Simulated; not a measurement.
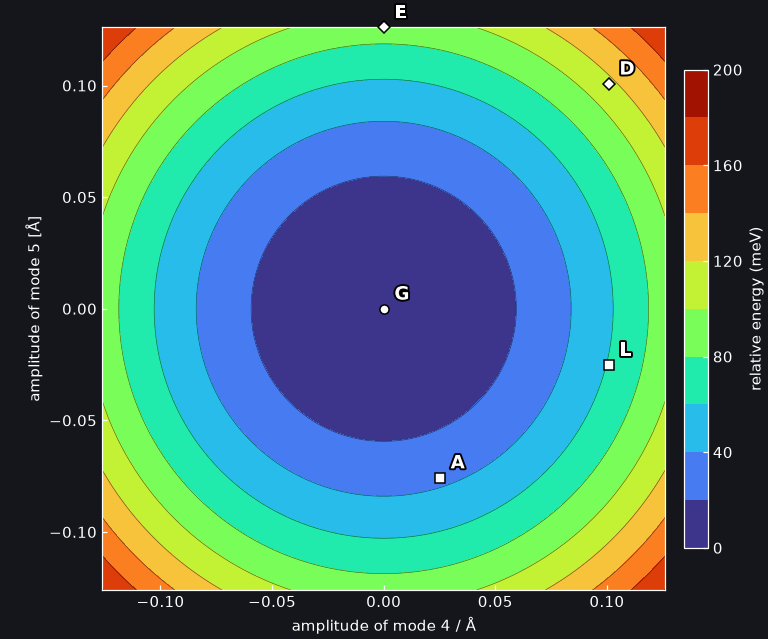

Al₂Cu (I4/mcm, No. 140; 6 atoms in the cell). The energy is mapped over two normal modes frozen in (zone-centre modes of the 6-atom cell of this scan). The first coordinate is: amplitude of mode 4 (149 cm⁻¹), largest displacement; the second: amplitude of mode 5 (149 cm⁻¹), largest displacement. Nothing is relaxed (the cell and all other modes fixed). The grid has 11 × 11 points; 21 points were computed and 100 follow by symmetry. Points are written as (first, second). Energies: meV per cell, counted from the lowest grid point. The calculation used DFT LDA, scalar-relativistic, plane waves, PAW. Settings: cutoff 520 eV, k-mesh 10×10×10, gaussian smearing 0.15 eV, no spin polarisation.

In the figure: filled contours, lettered points. Between grid points the surface is interpolated.

What kind of point is each of A, D, G, L: minimum, saddle, maximum or slope?

A: on a slope; D: on a slope; G: minimum; L: on a slope. (In these two coordinates alone; a stationary point may lie a little off the grid point.)

Rank the lettered points by energy, lowest first.

G (0 meV), A (36 meV), L (61 meV), E (90 meV), D (115 meV).

PAW datasets: the set soft_1.

Run time: the run behind this (6 atoms in its input) needed 3.7 min of wall time on 4 threads of Intel Xeon 6975P-C (Granite Rapids). Command: `dft run input.yaml --threads 4 --pin off --max-ram 8192MiB --backend cpu --events-out ev --progress --plain --runs-dir out`. The host was shared, and the program was a development build.
